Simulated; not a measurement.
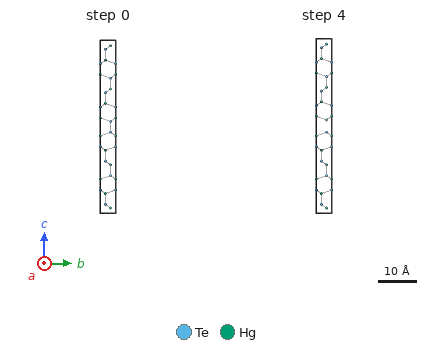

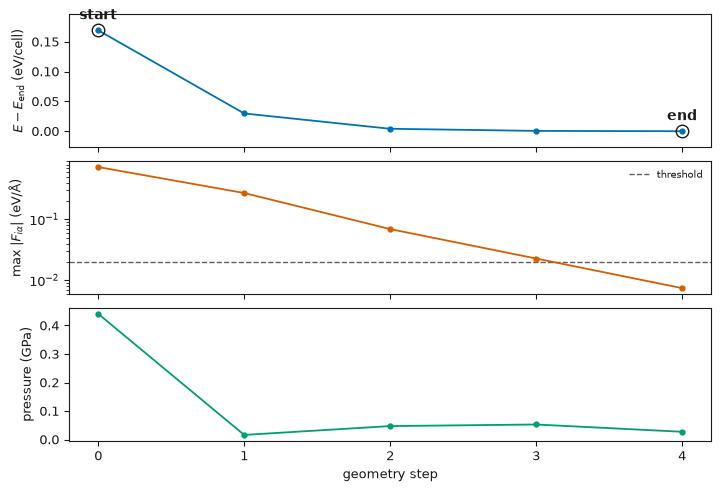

First and last geometry of a relaxation of an interface cell of composition HgTe, with the history of the run. The picture is a ball-and-stick view of the cell of the calculation, seen along the a axis.

Case: symmetric tilt boundary Sigma 3 (1 1 1), mirror between the next planes, shift [0, 0].

These are results of an electronic-structure code, DFT PBE, scalar-relativistic, plane waves, PAW, not measurements. Set-up: plane-wave cutoff 420 eV; k-point mesh 12 × 12 × 1; occupations gaussian; smearing width 0.1 eV; no spin polarisation; cell relaxed at fixed a, b, alpha, beta, gamma; force threshold 0.02 eV/Å; at most 60 steps.

### What do the curves and the structures tell?

The run was cut off at its time limit before it had confirmed the relaxation, so the last structure need not be the relaxed one. The largest moves relative to the cell, 0.20 Å, are those of Te atoms. By element the largest moves are Te 0.20 Å, Hg 0.19 Å. Cell: a = b unchanged at 4.704 Å, c 46.092 → 46.504 Å (+0.9 %). Volume +0.9 %. Near-neighbour distances that change, for instance: Te–Te 2.873 → 3.309 Å, Hg–Te 2.881 → 2.873 Å. Over 4 geometry steps the energy falls by 0.169 eV per cell of the calculation. Largest force component: 0.73 eV/Å at the start, 0.0074 eV/Å at the end. The pressure goes from 0.44 to 0.03 GPa. The run took 32 min on 2 threads of Intel(R) Xeon(R) Platinum 8259CL CPU @ 2.50GHz (Skylake/Cascade Lake) (shared host), peak memory 4.3 GiB.
